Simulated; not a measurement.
## Single-point calculation of SiC (part 1 of 2)

SiC (slab, 24 atoms in the cell), computed with DFT PBE+D3(BJ), scalar-relativistic, plane waves, PAW, no spin polarisation.

The structure derives from an entry of the Crystallography Open Database. It belongs to a series of runs on one base structure; here: the slab at its places in the relaxed adsorbed structure. Figures and captions count atoms from 1; the log counts them from 0 in places.

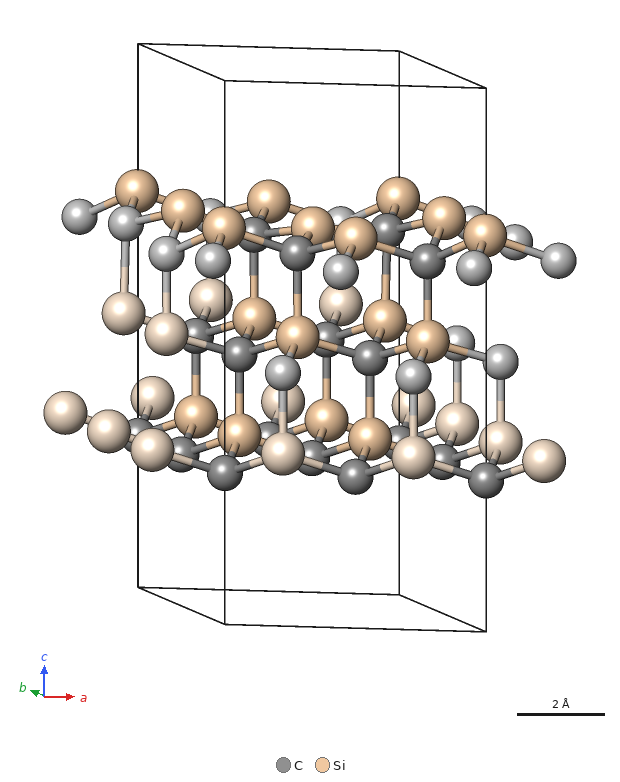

Figure 1. The structure (ball-and-stick view of the cell of the calculation, with the vacuum cut short, seen slightly off an axis; neighbours outside the cell are drawn fainter).

Results in brief:

- outcome: converged
- electrons treated: 96
- free energy: −10635.3820 eV
- vacuum level above the Fermi level, top face: 4.34 eV
- vacuum level above the Fermi level, bottom face: 6.68 eV
- Fermi energy: −0.422 eV
- gap on the k-point mesh: 0.04 eV
- vacuum level above the Fermi level (upper face): 4.34 eV
- largest force (length of the vector): 3.311 eV/Å
- hardware: 2 threads of Arm Neoverse V1, 24 GiB of memory available, shared host
- wall time: 28 s (CPU time 56 s)
- peak memory: 0.99 GiB

The input:
```yaml
crystal:
  lattice:
    - [6.1499993378, 0.0, 0.0]
    - [-3.0749996689, 5.3260556598, 0.0]
    - [0.0, 0.0, 23.649135111]
  atoms:
    - { symbol: C, position: [0.5, 0.0, 0.3382787558] }
    - { symbol: C, position: [0.5, 0.5, 0.3382787558] }
    - { symbol: C, position: [0.0, 0.0, 0.3382787558] }
    - { symbol: C, position: [0.0, 0.5, 0.3382787558] }
    - { symbol: Si, position: [0.1666666667, 0.8333333333, 0.3648201779] }
    - { symbol: Si, position: [0.1666666667, 0.3333333333, 0.3648201779] }
    - { symbol: Si, position: [0.6666666667, 0.8333333333, 0.3648201779] }
    - { symbol: Si, position: [0.6666666667, 0.3333333333, 0.3648201779] }
    - { symbol: C, position: [0.6666666667, 0.8333333333, 0.4444444444] }
    - { symbol: C, position: [0.6666666667, 0.3333333333, 0.4444444444] }
    - { symbol: C, position: [0.1666666667, 0.8333333333, 0.4444444444] }
    - { symbol: C, position: [0.1666666667, 0.3333333333, 0.4444444444] }
    - { symbol: Si, position: [0.3344123504, 0.6671372578, 0.46886988] }
    - { symbol: Si, position: [0.3344061143, 0.1672990757, 0.4688874679] }
    - { symbol: Si, position: [0.8344424821, 0.6672194609, 0.470455606] }
    - { symbol: Si, position: [0.8320172987, 0.1660181738, 0.468417035] }
    - { symbol: C, position: [0.8453305165, 0.6727508598, 0.5589506664] }
    - { symbol: C, position: [0.8315862663, 0.165869672, 0.5475583445] }
    - { symbol: C, position: [0.3327344291, 0.6662736782, 0.5517451462] }
    - { symbol: C, position: [0.3327516707, 0.1666478794, 0.5517514631] }
    - { symbol: Si, position: [0.5039140731, 0.5020528114, 0.565498727] }
    - { symbol: Si, position: [0.5008998449, 0.0005311443, 0.5735975115] }
    - { symbol: Si, position: [0.001129138, 0.4859865056, 0.5797002531] }
    - { symbol: Si, position: [0.0011467017, 0.015329602, 0.5797086985] }
basis:
  ecutwfc: 420
kpoints:
  mp_grid: { grid: [3, 3, 1] }
hamiltonian:
  xc: pbe
  dispersion: d3bj
scf:
  occupations: { method: gaussian, width: 0.05 }
output:
  forces: true
  eigenvalues: true
  write_density: true
  volumetric_format: npy
efield:
  axis: 3
  dipole_correction: true
  ramp_width: 0.04
```

Command:
```bash
dft run input.yaml --threads 2 --pin off --max-ram 5120MiB --backend cpu --events-out ev --progress --plain --runs-dir out
```

Log:
```
Engine: dft, aarch64-unknown-linux-gnu
Pseudopotentials: kind: paw
Pseudopotential: C, paw, valence charge 4, recommended cutoff 420 eV (normal), C.paw
Pseudopotential: Si, paw, valence charge 4, recommended cutoff 420 eV (normal), Si.paw
Functional definition: PBE
  parameter kappa = 0.804
  parameter beta = 0.06672455060314922
  exchange = pbe_x(kappa = kappa, mu = beta*pi^2/3)
  correlation = pbe_c(beta = beta)
Crystal: 24 atoms, lattice volume = 774.633 Å³
Basis set: ecut = 420 eV, 15133 PW (Γ), exchange–correlation on 90×90×320 points (8 copies of the dense FFT grid, shifted against one another)
Bands: 72, of which v1, the nominal top of the filled ones, is band 48 counted from 1 (47 counted from 0)
Symmetry: 1 space group operations
Space group: P1 (ITA 1), of the structure as read, at distance tolerance 9.2e-5 Å
k-points: 5 of 9 (time reversal used)
Non-local potential: C, projectors of the file, l = 0: 2, l = 1: 2, l = 2: 1
Non-local potential: Si, projectors of the file, l = 0: 2, l = 1: 2, l = 2: 2
PAW form: soft (Blöchl's): semilocal exchange-correlation on the pseudo side does not see the compensation charge
PAW one-centre angular grid: C, 110 points (default); XC on 64 Gauss nodes
PAW one-centre angular grid: Si, 110 points (default); XC on 64 Gauss nodes
Initial density: superposition of atomic densities (neutral atoms: chi_scale 0, normalization atom), corrected by the library's trained network
Initial wavefunctions: pseudopotential atomic-orbital guess
Functional: x = pbe(κ = 0.804, μ = 0.2195149727645171), c = pbe(β = 0.06672455060314922)
SCF iter   1: F=—  HF=-10635.613698 eV  |F-HF|=—  |Δ(HF+E_count)|=         —  Δρ=1.05e-2  dr2=1.30e1  ethr=1.77e-3  p=0.589 e·Å  D=1.38e-1 V/Å  ΔV_dip=-3.25 eV  dr2_dipole=5.79e0  V_vac-E_F(+/−)=4.16/7.41 eV  ⟨swp⟩=10.6  Hψ=2330  notcnv=0  defer=53
efield: sawtooth ramp at fractional position 0.9390 (placed from the atoms, in the widest stretch of the axis that holds none; the zero of the levels goes with the place), width 0.0400; the density the first Hamiltonian is built on has a dipole p = 0.589 e·Å; the dipole correction subtracts the counter field D = 1.38e-1 V/Å, which shifts the + side's vacuum level by -3.25 eV against the − side's; the planar-averaged density in the ramp window peaks in size at 6.4e-6 e/Å³
preconditioner: auto → LDOS  [metal: Δε(μ)=0.046 eV  Ē_g=10.588 eV  σ=0.050 eV  W_gap=0.47  n_scr=80 (ndim 8)  ℏωp=13.1 eV  f_vac=0.593  D(μ)=13.47/eV (n_scr^D=66)  β→1.0]
SCF iter   2: F=—  HF=-10637.388209 eV  |F-HF|=—  |Δ(HF+E_count)|=    1.77e0  Δρ=2.52e-2  dr2=8.05e1  ethr=1.77e-3  p=0.227 e·Å  D=5.30e-2 V/Å  ΔV_dip=-1.25 eV  dr2_dipole=3.40e1  V_vac-E_F(+/−)=5.44/6.69 eV  ⟨swp⟩=3.8  Hψ=586  notcnv=0  defer=83  recentre
preconditioner: auto → Resta (q_TF=auto, 1.926 Å⁻¹)  ε∞=2.4  [insulator: Δε(μ)=0.256 eV  Ē_g=10.866 eV  σ=0.050 eV  W_gap=1.00  n_scr=80 (ndim 8)  ℏωp=13.1 eV  f_vac=0.596  D(μ)=0.01/eV (n_scr^D=0)  ε∞_Penn≈2.4  vacuum switching on, ρ_ref=8.6e-3 e/Å³  β→0.5]
SCF iter   3: F=—  HF=-10635.398712 eV  |F-HF|=—  |Δ(HF+E_count)|=    1.99e0  Δρ=4.08e-3  dr2=4.49e-1  ethr=1.77e-3  p=0.471 e·Å  D=1.10e-1 V/Å  ΔV_dip=-2.60 eV  dr2_dipole=9.68e-2  V_vac-E_F(+/−)=4.45/7.05 eV  ⟨swp⟩=3.2  Hψ=450  notcnv=0  defer=83
SCF iter   4: F=—  HF=-10635.398097 eV  |F-HF|=—  |Δ(HF+E_count)|=   6.14e-4  Δρ=3.84e-3  dr2=5.55e-1  ethr=4.68e-4  p=0.474 e·Å  D=1.11e-1 V/Å  ΔV_dip=-2.62 eV  dr2_dipole=1.68e-1  V_vac-E_F(+/−)=4.37/6.99 eV  ⟨swp⟩=1.6  Hψ=459  notcnv=0  defer=72
SCF iter   5: F=—  HF=-10635.422900 eV  |F-HF|=—  |Δ(HF+E_count)|=   2.48e-2  Δρ=5.22e-3  dr2=2.97e0  ethr=4.68e-4  p=0.474 e·Å  D=1.11e-1 V/Å  ΔV_dip=-2.62 eV  dr2_dipole=1.27e0  V_vac-E_F(+/−)=4.26/6.88 eV  ⟨swp⟩=1.4  Hψ=369  notcnv=0  defer=72  recentre
SCF iter   6: F=—  HF=-10635.381141 eV  |F-HF|=—  |Δ(HF+E_count)|=   4.18e-2  Δρ=1.39e-3  dr2=3.96e-2  ethr=4.68e-4  p=0.444 e·Å  D=1.04e-1 V/Å  ΔV_dip=-2.45 eV  dr2_dipole=9.15e-3  V_vac-E_F(+/−)=4.40/6.86 eV  ⟨swp⟩=1.2  Hψ=314  notcnv=0  defer=72
SCF iter   7: F=—  HF=-10635.382299 eV  |F-HF|=—  |Δ(HF+E_count)|=   1.16e-3  Δρ=1.02e-3  dr2=8.66e-2  ethr=4.12e-5  p=0.435 e·Å  D=1.01e-1 V/Å  ΔV_dip=-2.40 eV  dr2_dipole=3.42e-2  V_vac-E_F(+/−)=4.35/6.75 eV  ⟨swp⟩=1.0  Hψ=273  notcnv=0  defer=82
SCF iter   8: F=—  HF=-10635.381509 eV  |F-HF|=—  |Δ(HF+E_count)|=   7.90e-4  Δρ=3.49e-4  dr2=3.02e-3  ethr=4.12e-5  p=0.423 e·Å  D=9.88e-2 V/Å  ΔV_dip=-2.34 eV  dr2_dipole=9.35e-4  V_vac-E_F(+/−)=4.36/6.70 eV  ⟨swp⟩=1.0  Hψ=273  notcnv=0  defer=82
SCF iter   9: F=—  HF=-10635.382092 eV  |F-HF|=—  |Δ(HF+E_count)|=   5.83e-4  Δρ=4.68e-4  dr2=1.51e-2  ethr=3.15e-6  p=0.425 e·Å  D=9.92e-2 V/Å  ΔV_dip=-2.35 eV  dr2_dipole=6.00e-3  V_vac-E_F(+/−)=4.34/6.69 eV  ⟨swp⟩=2.6  Hψ=460  notcnv=0  defer=82
SCF iter  10: F=—  HF=-10635.382011 eV  |F-HF|=—  |Δ(HF+E_count)|=   8.13e-5  Δρ=3.04e-4  dr2=6.04e-3  ethr=3.15e-6  p=0.426 e·Å  D=9.96e-2 V/Å  ΔV_dip=-2.35 eV  dr2_dipole=2.50e-3  V_vac-E_F(+/−)=4.34/6.70 eV  ⟨swp⟩=1.0  Hψ=273  notcnv=0  defer=82
SCF iter  11: F=—  HF=-10635.382006 eV  |F-HF|=—  |Δ(HF+E_count)|=   4.78e-6  Δρ=1.43e-4  dr2=7.80e-4  ethr=3.15e-6  p=0.424 e·Å  D=9.91e-2 V/Å  ΔV_dip=-2.34 eV  dr2_dipole=2.90e-4  V_vac-E_F(+/−)=4.34/6.69 eV  ⟨swp⟩=1.0  Hψ=301  notcnv=0  defer=83
SCF iter  12: F=—  HF=-10635.382012 eV  |F-HF|=—  |Δ(HF+E_count)|=   5.99e-6  Δρ=4.62e-5  dr2=4.23e-5  ethr=8.13e-7  p=0.424 e·Å  D=9.91e-2 V/Å  ΔV_dip=-2.34 eV  dr2_dipole=1.06e-5  V_vac-E_F(+/−)=4.34/6.69 eV  ⟨swp⟩=1.8  Hψ=289  notcnv=0  defer=83
SCF iter  13: F=—  HF=-10635.381983 eV  |F-HF|=—  |Δ(HF+E_count)|=   2.89e-5  Δρ=5.24e-5  dr2=4.64e-5  ethr=4.41e-8  p=0.423 e·Å  D=9.89e-2 V/Å  ΔV_dip=-2.34 eV  dr2_dipole=3.30e-6  V_vac-E_F(+/−)=4.34/6.68 eV  ⟨swp⟩=2.2  Hψ=559  notcnv=0  defer=87
SCF iter  14: F=—  HF=-10635.381983 eV  |F-HF|=—  |Δ(HF+E_count)|=   2.65e-7  Δρ=2.45e-5  dr2=8.32e-6  ethr=4.41e-8  p=0.424 e·Å  D=9.89e-2 V/Å  ΔV_dip=-2.34 eV  dr2_dipole=1.80e-7  V_vac-E_F(+/−)=4.34/6.68 eV  ⟨swp⟩=1.0  Hψ=273  notcnv=0  defer=87
SCF iter  15: F=—  HF=-10635.381985 eV  |F-HF|=—  |Δ(HF+E_count)|=   1.66e-6  Δρ=1.26e-5  dr2=5.05e-6  ethr=8.67e-9  p=0.424 e·Å  D=9.90e-2 V/Å  ΔV_dip=-2.34 eV  dr2_dipole=1.22e-6  V_vac-E_F(+/−)=4.34/6.68 eV  ⟨swp⟩=1.4  Hψ=275  notcnv=0  defer=87
SCF iter  16: F=—  HF=-10635.381987 eV  |F-HF|=—  |Δ(HF+E_count)|=   1.95e-6  Δρ=1.99e-5  dr2=2.31e-5  ethr=5.26e-9  p=0.424 e·Å  D=9.90e-2 V/Å  ΔV_dip=-2.34 eV  dr2_dipole=8.84e-6  V_vac-E_F(+/−)=4.34/6.68 eV  ⟨swp⟩=2.0  Hψ=309  notcnv=0  defer=87  recentre
SCF iter  17: F=—  HF=-10635.381987 eV  |F-HF|=—  |Δ(HF+E_count)|=   1.27e-7  Δρ=5.33e-6  dr2=7.77e-7  ethr=5.26e-9  p=0.424 e·Å  D=9.90e-2 V/Å  ΔV_dip=-2.34 eV  dr2_dipole=2.76e-7  V_vac-E_F(+/−)=4.34/6.68 eV  ⟨swp⟩=1.0  Hψ=273  notcnv=0  defer=87
SCF iter  18: F=—  HF=-10635.381987 eV  |F-HF|=—  |Δ(HF+E_count)|=   3.53e-7  Δρ=3.39e-6  dr2=1.58e-7  ethr=8.09e-10  p=0.424 e·Å  D=9.90e-2 V/Å  ΔV_dip=-2.34 eV  dr2_dipole=1.78e-8  V_vac-E_F(+/−)=4.34/6.68 eV  ⟨swp⟩=1.2  Hψ=322  notcnv=0  defer=87
SCF iter  19: F=—  HF=-10635.381987 eV  |F-HF|=—  |Δ(HF+E_count)|=   1.36e-7  Δρ=5.80e-6  dr2=1.74e-6  ethr=1.04e-10  p=0.424 e·Å  D=9.90e-2 V/Å  ΔV_dip=-2.34 eV  dr2_dipole=6.34e-7  V_vac-E_F(+/−)=4.34/6.68 eV  ⟨swp⟩=35.2  Hψ=3067  notcnv=0  recentre
SCF iter  20: F=—  HF=-10635.381987 eV  |F-HF|=—  |Δ(HF+E_count)|=   2.59e-9  Δρ=2.52e-6  dr2=1.08e-7  ethr=1.64e-10  p=0.424 e·Å  D=9.90e-2 V/Å  ΔV_dip=-2.34 eV  dr2_dipole=1.19e-8  V_vac-E_F(+/−)=4.34/6.68 eV  ⟨swp⟩=2.0  Hψ=310  notcnv=0
SCF iter  21: F=-10635.381987 eV  HF=-10635.381987 eV  |F-HF|=2.49e-8  |Δ(HF+E_count)|=   5.83e-8  Δρ=9.59e-7  dr2=2.69e-8  ethr=1.04e-10  p=0.424 e·Å  D=9.90e-2 V/Å  ΔV_dip=-2.34 eV  dr2_dipole=6.74e-9  V_vac-E_F(+/−)=4.34/6.68 eV  ⟨swp⟩=14.0  Hψ=1417  notcnv=0
SCF 1 converged in 21 iterations: F = -10635.381987 eV  dr2 = 2.69e-8
  greatest PAW one-centre occupation: 0.668 electrons in one spin orbital (limit 2), on the C atom at site 1 (counted from 0), in its partial waves of l = 0
```

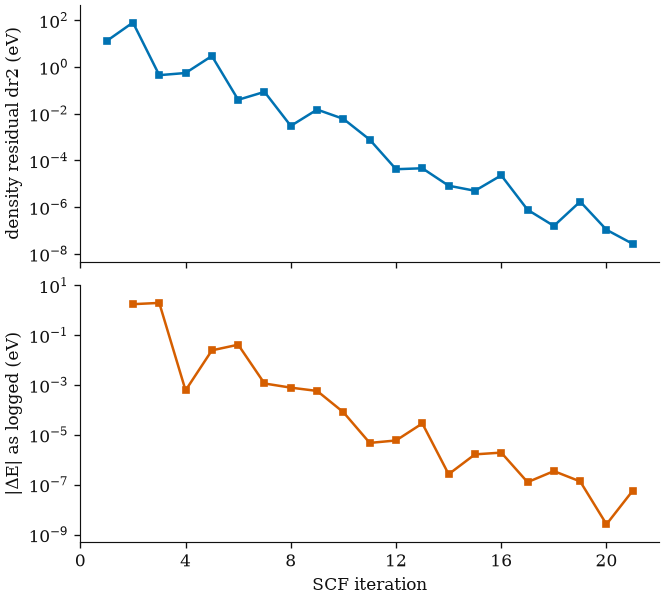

Figure 2. Convergence of the self-consistent field: density residual dr2 and size of the energy change against the SCF iteration. The residual falls unevenly and jumps up by a factor of two or more 6 times on the way down.
